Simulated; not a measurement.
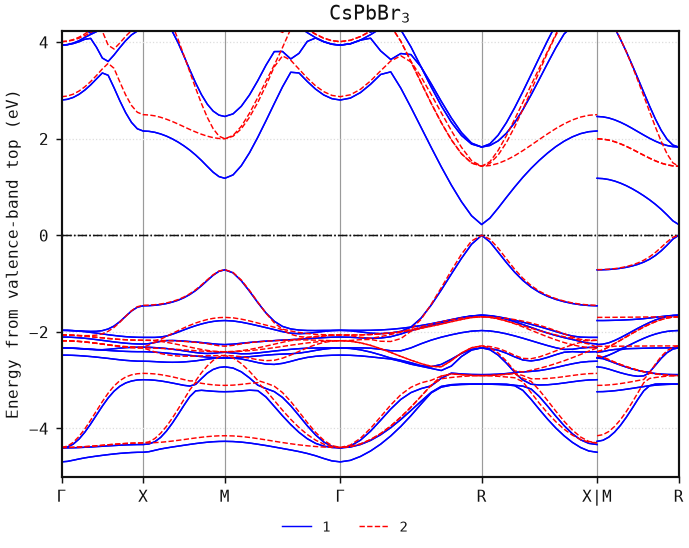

Band structures of cubic perovskite-type CsPbBr₃, space group Pm-3m, 5 atoms in the cell (cubic a = 5.870 Å), by two methods on the same cell. Each is counted from its own valence-band top.

> Which curve is which? The methods: PBEsol+SOC, PBEsol.

1 is PBEsol+SOC; 2 is PBEsol. PBEsol+SOC gives a gap of 0.22 eV along the path and PBEsol gives a gap of 1.43 eV along the path. Spin-orbit coupling splits levels that are degenerate without it.

Settings. PBEsol+SOC: built-in PAW, spin-orbit coupling, no magnetisation, 5×5×5 k mesh, 420 eV cutoff, Fermi-Dirac smearing of 0.05 eV. PBEsol: built-in PAW, no spin polarisation, no spin-orbit coupling, 5×5×5 k mesh, 420 eV cutoff, Fermi-Dirac smearing of 0.05 eV.

Bands are joined in order of energy. The PAW data sets were made with another functional. CsPbBr3 is cubic only at high temperature; at room temperature it is distorted. LDA, GGA and most meta-GGA functionals understate gaps.

Wall time of the runs with 5 atoms in the input: PBEsol band structure, 17 s on 2 threads of Arm Neoverse V1; PBEsol band structure with spin-orbit coupling, 3.4 min on 2 threads of Intel Xeon at 2.5 GHz (Skylake/Cascade Lake). This isn't a like-for-like benchmark. The hosts were shared, and the program was a development build.
